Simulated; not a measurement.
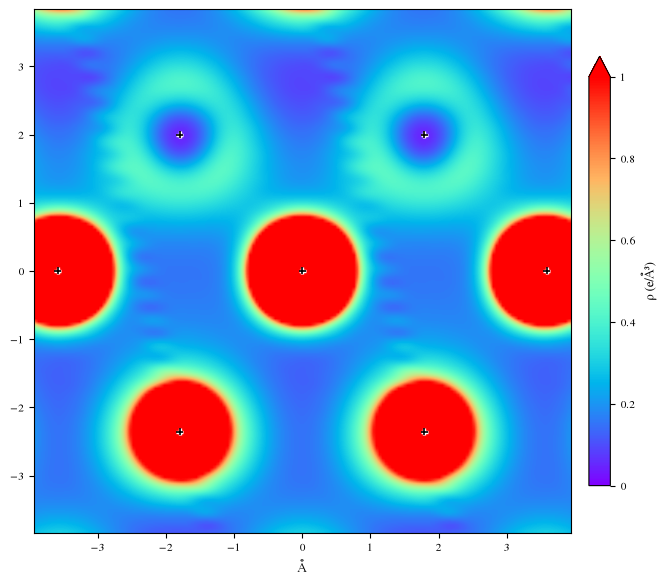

The valence electron density on a plane through atoms (crosses mark nuclei in the plane).

Level of theory: DFT PBE, scalar-relativistic, plane waves, PAW.

Candidates:
A. Ti₄Si₅Ge₃, a = 7.17 Å, b = 7.24 Å, c = 7.21 Å, α = 90.00°, β = 104.41°, γ = 90.00°. Space group Cm; a cell that goes back to a database of computed crystals (as listed there, or changed since), not necessarily the ambient phase; computed without spin polarisation.
B. Ti₅Al₁₅B (cell with a defect), a = 7.45 Å, b = 7.45 Å, c = 7.45 Å, α = 109.32°, β = 109.55°, γ = 109.55°. Computed without spin polarisation.
C. CuMo₁₃S₂₆ (cell charge +1, with a compensating background) (cell with a defect), a = 9.96 Å, b = 9.96 Å, c = 9.96 Å, α = 70.38°, β = 70.38°, γ = 70.38°. The program warned that a starting moment wasn't kept; spin-polarised, but the moments vanished.

Q: Which candidate gave the map?

A: Candidate A: Ti₄Si₅Ge₃ on the (010) plane of the conventional cell, which holds Ti, Ge and Si.

Wall-clock times: PBE relaxation (2 runs, 21 to 40 atoms), 87 s to 2.8 min each on 4 threads; PBE cell relaxation (12 atoms), 7.2 min on 2 threads. They ran on virtual AMD Turin (Zen 5). The times give a sense of scale, and aren't a controlled comparison. The hosts were shared with other jobs. The program was a development build.
